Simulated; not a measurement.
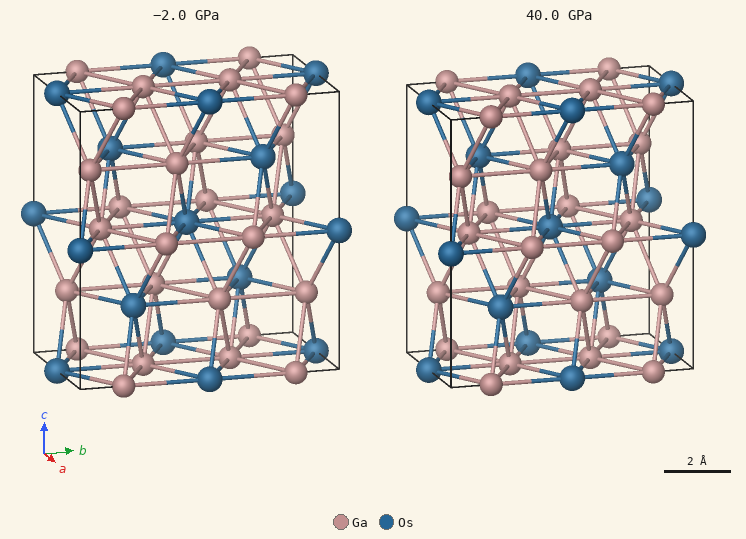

Solid Ga₂Os (set up in Fddd), relaxed (cell and atoms) at several target pressures. The picture shows the first and the last member. A ball-and-stick model of the conventional cell (4 times the calculation's cell), seen slightly off an axis. Lengths and directions refer to the drawn axes.

Computed with an electronic-structure code: DFT PBEsol, scalar-relativistic, plane waves, PAW. (plane-wave cutoff 420 eV; k-point mesh 8 × 8 × 8; occupations gaussian; smearing width 0.02 eV; no spin polarisation; cell and atoms relaxed; force threshold 0.008 eV/Å)

```json
{"pressure (GPa)": "−2.0", "volume (Å³/atom)": "14.162", "a (Å)": "4.730", "b (Å)": "8.248", "c (Å)": "8.713", "band gap (eV)": "0.70"}
{"pressure (GPa)": "0.0", "volume (Å³/atom)": "14.016", "a (Å)": "4.713", "b (Å)": "8.209", "c (Å)": "8.695", "band gap (eV)": "0.71"}
{"pressure (GPa)": "2.0", "volume (Å³/atom)": "13.880", "a (Å)": "4.697", "b (Å)": "8.173", "c (Å)": "8.677", "band gap (eV)": "0.72"}
{"pressure (GPa)": "5.0", "volume (Å³/atom)": "?", "a (Å)": "?", "b (Å)": "?", "c (Å)": "?", "band gap (eV)": "?"}
{"pressure (GPa)": "10.0", "volume (Å³/atom)": "13.397", "a (Å)": "4.642", "b (Å)": "8.044", "c (Å)": "8.610", "band gap (eV)": "0.76"}
{"pressure (GPa)": "20.0", "volume (Å³/atom)": "12.908", "a (Å)": "4.587", "b (Å)": "7.916", "c (Å)": "8.533", "band gap (eV)": "0.80"}
{"pressure (GPa)": "40.0", "volume (Å³/atom)": "12.157", "a (Å)": "4.498", "b (Å)": "7.722", "c (Å)": "8.401", "band gap (eV)": "0.85"}
```

**Fill in the missing row.**

Murnaghan's form V = V₀(1 + B′P/B₀)^(−1/B′), with V₀ = 14.016 Å³ from the row at zero pressure, fits the other rows with B₀ = 200 GPa and B′ = 4.56 (largest miss 0.002 Å³). At 5.0 GPa it gives 14.016 × (1 + 4.56 × 5.0/200)^(−1/4.56) = 13.688 Å³ per atom. The calculation gives 13.686 Å³/atom (a = 4.675 Å, b = 8.121 Å, c = 8.652 Å). The estimate is 0.002 Å³/atom too high. For the gap a parabola through the rows 0.0, 2.0, 10.0 gives 0.73 eV, and the calculation 0.74 eV (semilocal gaps, lower than measured ones as a rule). From the first member to the last: Ga–Ga 2.763 → 2.556 Å, Ga–Os 2.742 → 2.583 Å, Ga–Ga 2.728 → 2.600 Å.

The whole series:

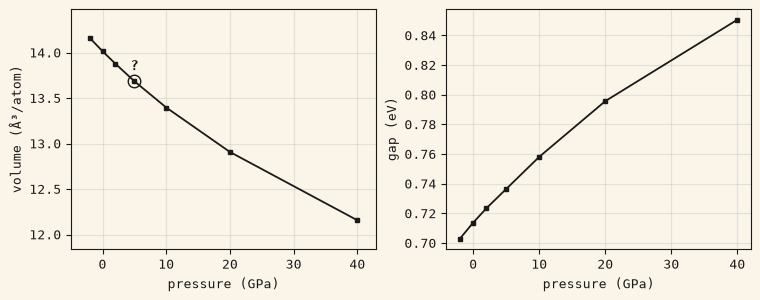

Each member starts from this one structure; whether another phase lies lower wasn't checked.

Cost: 7 of the runs behind this (inputs of 6 atoms) took 68 s to 2.6 min of wall time each (median 80 s), on one thread of Arm Neoverse V2 or Intel Xeon Platinum 8488C (Sapphire Rapids). Of these: PBEsol cell relaxation, 2.6 min. Launch command: `dft run input.yaml --threads 1 --pin off --max-ram 2560MiB --backend cpu --events-out ev --progress --plain --runs-dir out`. The hosts were shared with other jobs. The program was a development build.
